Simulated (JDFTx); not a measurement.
```
Cl Na
1.0
     3.54828    0.00000    0.00000
     0.00000    3.54828    0.00000
     0.00000    0.00000    3.54828
Cl Na
1 1
Direct
  0.50000 0.50000 0.50000
  0.00000 0.00000 0.00000
```

Space group Pm-3m; a cell that goes back to a database of computed crystals (as listed there, or changed since), not necessarily the ambient phase; computed pressure about −4 GPa in this cell.

The calculation used Kohn-Sham DFT of a periodic cell, LDA, PseudoDojo-SR-LDA-0.4.1-standard (JDFTx 1.7.0 (patched build)).

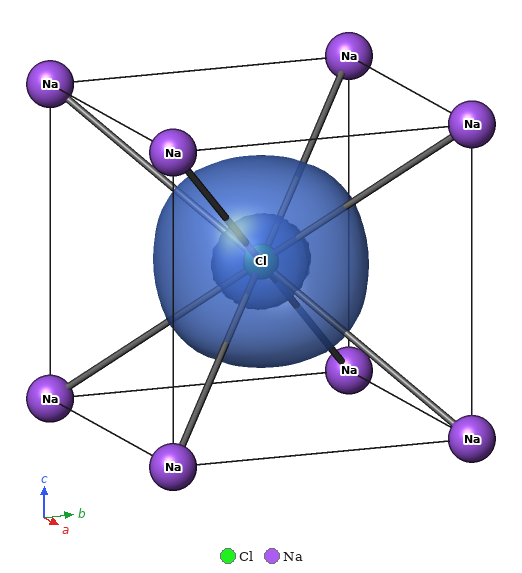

NaCl. Isosurface of the ELF at 0.75 (blue), seen slightly off an axis. Core shells and regions of very low density are left out. Sticks mark near contacts.

Where are the electrons localised?

Answer. At this value the surface marks out one region wrapped around Cl (its valence shell), counted in one cell of 2 atoms. Regions shared between cells count once. Along the contacts the grid gives the following. Na–Cl (3.07 Å): the ELF is about 0.35 at the midpoint (an ionic contact with no shared pair).

Metal or insulator at this level of theory?

Answer. It is gapped, with a Kohn–Sham gap of 3.5 eV on the k-point mesh (the band edges may lie off the mesh, which would make the gap smaller).

The LDA equation of state behind this (2 atoms in its input) took 53 s of wall time on one thread of Intel Xeon 6975P-C (Granite Rapids). Launch command: `jdftx -c 1 -i NaCl.in -o NaCl.out`. The host was shared with other jobs, which can slow a run.
